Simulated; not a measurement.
The coordinates of a crystal:

```cif
data_structure
_symmetry_space_group_name_H-M 'P 1'
_symmetry_Int_Tables_number 1
_cell_length_a 6.4135
_cell_length_b 6.4135
_cell_length_c 6.8144
_cell_angle_alpha 90.000
_cell_angle_beta 90.000
_cell_angle_gamma 120.000
_cell_volume 242.75
loop_
_atom_site_label
_atom_site_type_symbol
_atom_site_fract_x
_atom_site_fract_y
_atom_site_fract_z
_atom_site_occupancy
Zr1 Zr 0.00000 0.66369 0.99593 1
Zr2 Zr 0.66369 0.00000 0.99593 1
Zr3 Zr 0.33631 0.33631 0.99593 1
S1 S 0.33043 0.00000 0.78619 1
S2 S 0.00000 0.33043 0.78619 1
S3 S 0.66957 0.66957 0.78619 1
Se1 Se 0.00000 0.00000 0.23730 1
S4 S 0.66667 0.33333 0.20816 1
S5 S 0.33333 0.66667 0.20816 1
```

Summarise the structure in words.

The material is Zr$_{3}$SeS$_{5}$. The symmetry is that of P31m (No. 157), on a primitive hexagonal lattice. One cell contains 3 Zr, 1 Se, 5 S, 9 atoms in all. The coordination shell of Zr holds five S and one Se in an octahedral arrangement (2.57 Å to S, 2.71 Å to Se). Each S has three Zr in a trigonal pyramidal arrangement at 2.57 Å. Se is coordinated by three Zr in a trigonal pyramidal arrangement at 2.71 Å. Some metal-metal contacts may not be counted. The contacts within bonding distance build Zr3SeS5 layers parallel to (001).

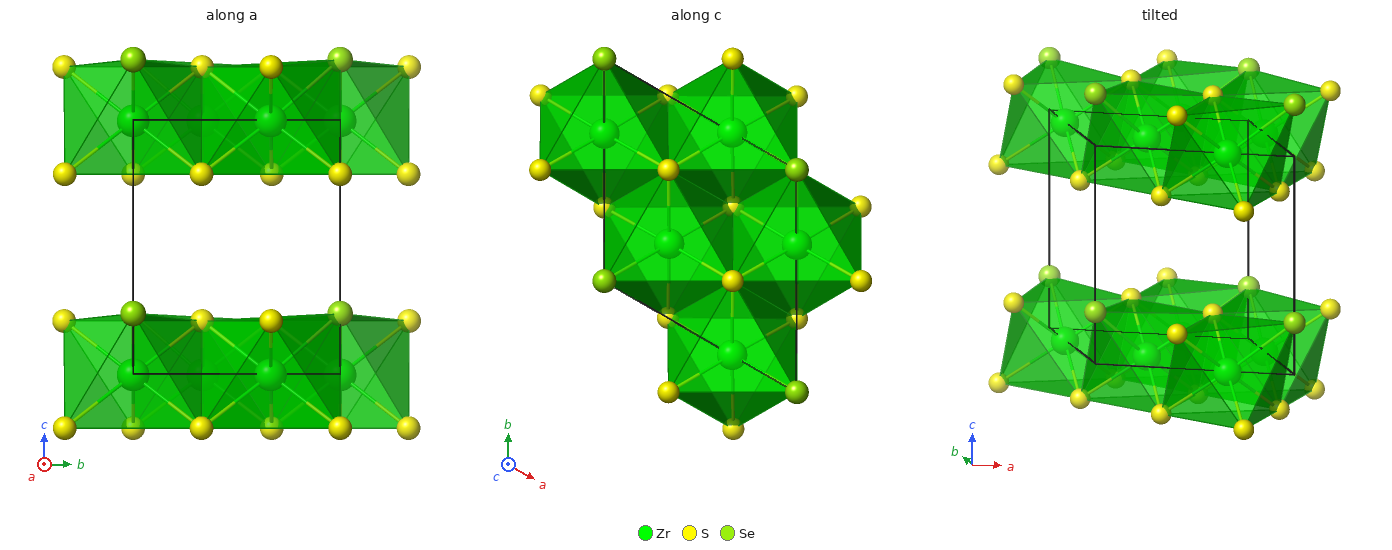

View along the a axis, along the c axis and slightly off an axis, drawn as a polyhedral model. The edges of the conventional unit cell are marked. Some atoms of the next cells are drawn as well.

The structure was taken from a structure listed in the Materials Project, with elements exchanged, so it need not be a known form of the compound. The structure drawn was relaxed with DFT PBE, scalar-relativistic, plane waves, PAW.

A run of the PBE cell relaxation behind this (9 atoms in its input) took 2.2 min of wall time on 2 threads of Arm Neoverse V1, with a peak memory of 0.69 GiB. Command: `dft run input.yaml --threads 2 --pin off --max-ram 5120MiB --backend cpu --events-out ev --progress --plain --runs-dir out`. The host was shared with other jobs. The program was a development build.
